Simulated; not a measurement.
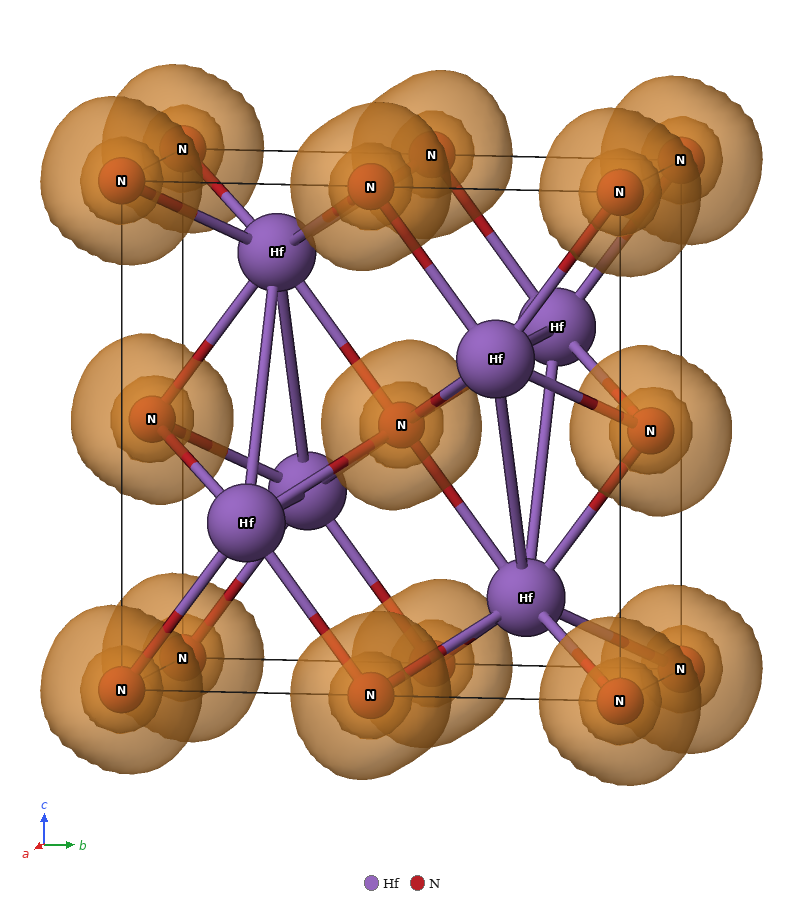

Figure 1: HfN. Isosurface of the electron localisation function at 0.7 (orange), seen slightly off an axis. Only the valence region is drawn (cores and ρ < 0.01 e/Å³ removed). Sticks mark near contacts.

Space group P6₃/mmc; a cell that goes back to a database of computed crystals (as listed there, or changed since), not necessarily the ambient phase.

All numbers below come from DFT PBEsol, scalar-relativistic, plane waves, PAW.

Core electrons are frozen (PAW), and the valence fields are smoothed inside the atomic spheres.

The calculation's input:

```
crystal:
  lattice:
    - [-3.1277073063, 0.0, 0.0]
    - [0.0, 0.0, -5.3909359316]
    - [0.0, -5.4173479657, 0.0]
  atoms:
    - { symbol: Hf, position: [0.0, 0.25, 0.3333333333] }
    - { symbol: Hf, position: [0.5, 0.25, 0.8333333333] }
    - { symbol: Hf, position: [0.5, 0.75, 0.1666666667] }
    - { symbol: Hf, position: [0.0, 0.75, 0.6666666667] }
    - { symbol: "N", position: [0.0, 0.0, 0.0] }
    - { symbol: "N", position: [0.5, 0.0, 0.5] }
    - { symbol: "N", position: [0.0, 0.5, 0.0] }
    - { symbol: "N", position: [0.5, 0.5, 0.5] }
basis:
  ecutwfc: 420
kpoints:
  mp_grid: { grid: [16, 10, 10] }
hamiltonian:
  xc: pbesol
scf:
  occupations: { method: gaussian, width: 0.15 }
output:
  forces: true
  stress: true
  eigenvalues: true
  write_density: true
  write_potential: true
  elf: true
  volumetric_format: npy
```

Command:

```sh
dft run input.yaml --threads 2 --pin off --max-ram 5120MiB --backend cpu --events-out ev --progress --plain --runs-dir out
```

> Where are the electrons localised?

The surface consists of four regions wrapped around N (the valence shell of each), counted in one cell of 8 atoms. Any copies at cell faces, edges or corners count once. Profiles from the grid: Hf–N (2.25 Å): the ELF peaks at about 0.80 in the valence shell of N, 0.7 Å from its nucleus, and is about 0.20 at the midpoint; no localised pair shows between them. Hf–Hf (3.13 Å): the ELF is about 0.20 at the midpoint: no localised pair shows between them.

> Metal or insulator at this level of theory?

It is metallic or semimetallic at this level of theory: no gap opens.

Timing: the PBEsol single point behind this (8 atoms in its input) took 3 min on 2 threads of AMD EPYC (Zen 3), with a peak memory of 1.6 GiB. The host was shared, so the time is rough. The program was a development build.
